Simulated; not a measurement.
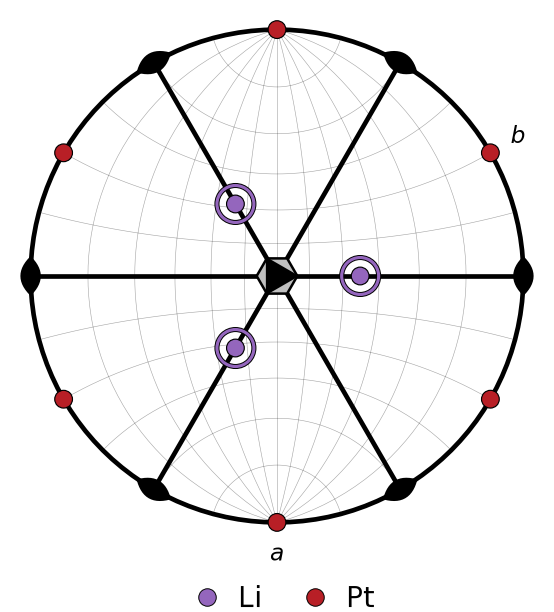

For LiPt, the geometry relaxed at fixed volume with DFT PBE, scalar-relativistic, plane waves, PAW: directions from one platinum atom at (2/3, 1/3, 0) to its bonded neighbours, in stereographic projection down c (filled: above the plane of the page or in it, open: below). Symmetry computed with spglib at a tolerance of 0.002 Å; standard conventional cell.

Neighbours are counted up to 2.93 Å for Li, 2.99 Å for Pt. The symmetry elements of the site are drawn in: heavy lines are mirror planes (a heavy rim: a mirror in the plane of the page); lens, triangle, square and hexagon are 2-, 3-, 4- and 6-fold axes, a lens in an open square is −4, a triangle in an open hexagon −6; thin dashed diameters join the ends of axes that lie in the page; a small open circle marks inversion.

```
Li Pt
1.0
     2.74191    0.00000    0.00000
    -1.37095    2.37456    0.00000
     0.00000    0.00000    4.15611
Li Pt
1 1
Direct
  0.00000 0.00000 0.50000
  0.66667 0.33333 0.00000
```

> How many neighbours are there, and at what angles?

12: 6 Li at 2.61 Å, 6 Pt at 2.74 Å. Angles between bonds: 58° (12×), 60° (6×), 63° (6×), 90° (12×), 105° (3×), 120° (6×), 122° (12×), 145° (6×), 180° (3×).

> What is the site's symmetry in the crystal?

Point group -6m2 (D3h), order 12: one −6 axis, three twofold axes, four mirror planes. In No. 187, P-6m2 this is Wyckoff position 1e.

The PBE fixed-volume relaxation behind this (2 atoms in its input) took 37 s of wall time on one thread of Arm Neoverse V1. Command: `dft run input.yaml --threads 1 --pin off --max-ram 2560MiB --backend cpu --events-out ev --progress --plain --runs-dir out`. The host was shared with other jobs. The program was a development build.
